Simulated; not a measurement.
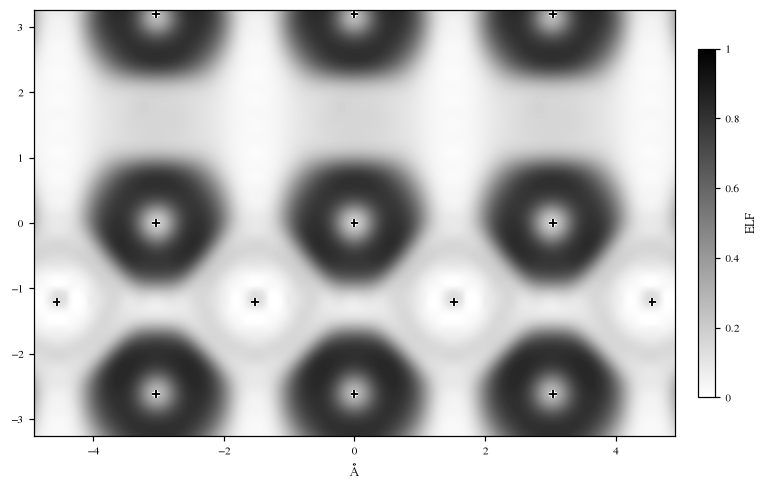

The electron localisation function on a plane through atoms (crosses mark nuclei in the plane).

These are results of DFT, r2SCAN, plane waves, PAW, not measurements.

Candidates:
A. Ga$_{2}$O$_{3}$, a = 12.25 Å, b = 3.04 Å, c = 5.81 Å, α = 90.00°, β = 103.81°, γ = 90.00°. Space group C2/m; a cell that goes back to a database of computed crystals (as listed there, or changed since), not necessarily the ambient phase; started from the database structure prototype, which need not be the ambient phase.
B. In$_{2}$O$_{3}$, a = 5.34 Å, b = 5.34 Å, c = 14.13 Å, α = 90.00°, β = 90.00°, γ = 120.00°. Space group R-3c; started from the corundum prototype, which need not be the ambient phase; changed on purpose from its base cell (hydrostatic strain -3.0%); computed pressure about 20 GPa in this cell.
C. Al$_{2}$O$_{3}$, a = 4.81 Å, b = 4.81 Å, c = 13.12 Å, α = 90.00°, β = 90.00°, γ = 120.00°. Space group R-3c; started from the corundum prototype, which need not be the ambient phase; changed on purpose from its base cell (hydrostatic strain +1.0%); computed pressure about −7 GPa in this cell.

Question: Which system is this?

Answer: Candidate A: Ga$_{2}$O$_{3}$ on the (100) plane of the conventional cell, which holds Ga and O. Ga–O (1.94 Å): the ELF peaks at about 0.85 in the valence shell of O, 0.6 Å from its nucleus, and is about 0.35 at the midpoint. Ga–O (2.08 Å): the ELF peaks at about 0.85 in the valence shell of O, 0.6 Å from its nucleus, and is about 0.30 at the midpoint: no shared electron pair shows on this line.

Timing: 3 timed runs behind this (r2SCAN single point; inputs of 10 atoms) took 5.7 to 25 s of wall time each, on 2 threads of AMD EPYC 7R13 (Zen 3). Launch command of the longest: `dft run input.yaml --threads 2 --pin off --max-ram 18432MiB --backend cpu --events-out ev --progress --plain --runs-dir out`. The hosts were shared, and the program was a development build.
